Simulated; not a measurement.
System: Na₃ClO, space group Pm-3m (No. 221).

The given structure:
```
CELL_PARAMETERS angstrom
4.46635 0.00000 0.00000
0.00000 4.46635 0.00000
0.00000 0.00000 4.46635
ATOMIC_POSITIONS crystal
Na 0.50000 0.00000 0.00000
Na 0.00000 0.50000 0.00000
Na 0.00000 0.00000 0.50000
Cl 0.50000 0.50000 0.50000
O 0.00000 0.00000 0.00000
```

Method: Born effective charges by linear response at the zone centre, in units of the proton charge, Cartesian axes of the given cell; DFT, r2SCAN, plane waves, PAW. Level: r2SCAN, no spin polarisation.

periodic directions 3; potentials PAW; wave cutoff 500 eV; k mesh 6×6×6.

Describe the result: the mean Born effective charge of each atom. The cases: Na 1; Na 2; Na 3; Cl; O.

The largest in size is that of O, −1.80 e, and the charges add up to 0.00 e. Na 1, Na 2 and Na 3 are equally anisotropic; for Na 1: its diagonal components run from 0.87 to 1.08 e.

```csv
atom,mean Born effective charge (e),Born charge xx (e),Born charge zz (e)
Na 1,1.01,0.873,1.079
Na 2,1.01,1.079,1.079
Na 3,1.01,1.079,0.873
Cl,-1.23,-1.232,-1.232
O,-1.80,-1.800,-1.800
```

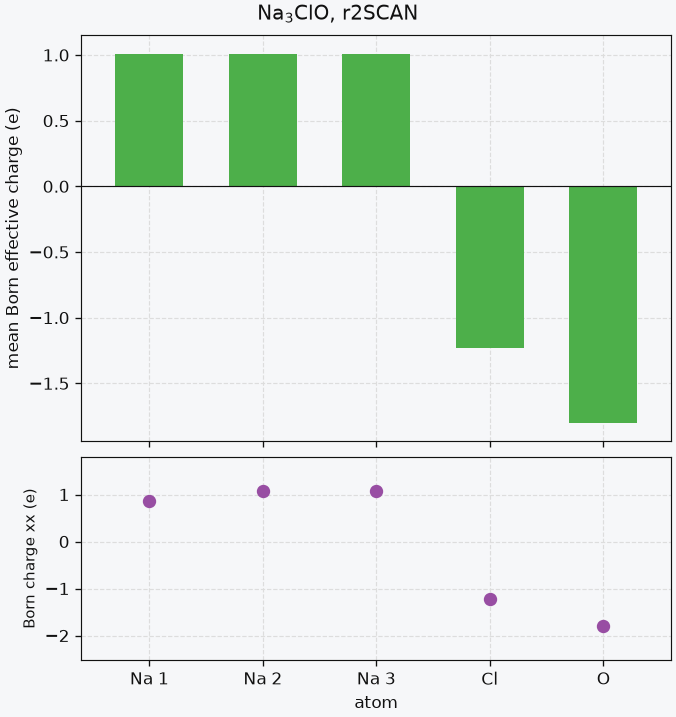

Run time: the run behind this (5 atoms in its input) took 64 s on 2 threads of AMD EPYC 7R13 (Zen 3). Launch command: `dft run input.yaml --threads 2 --pin off --max-ram 29491MiB --backend cpu --events-out ev --progress --plain --runs-dir out`. The host was shared, so the time is rough. The program was a development build.
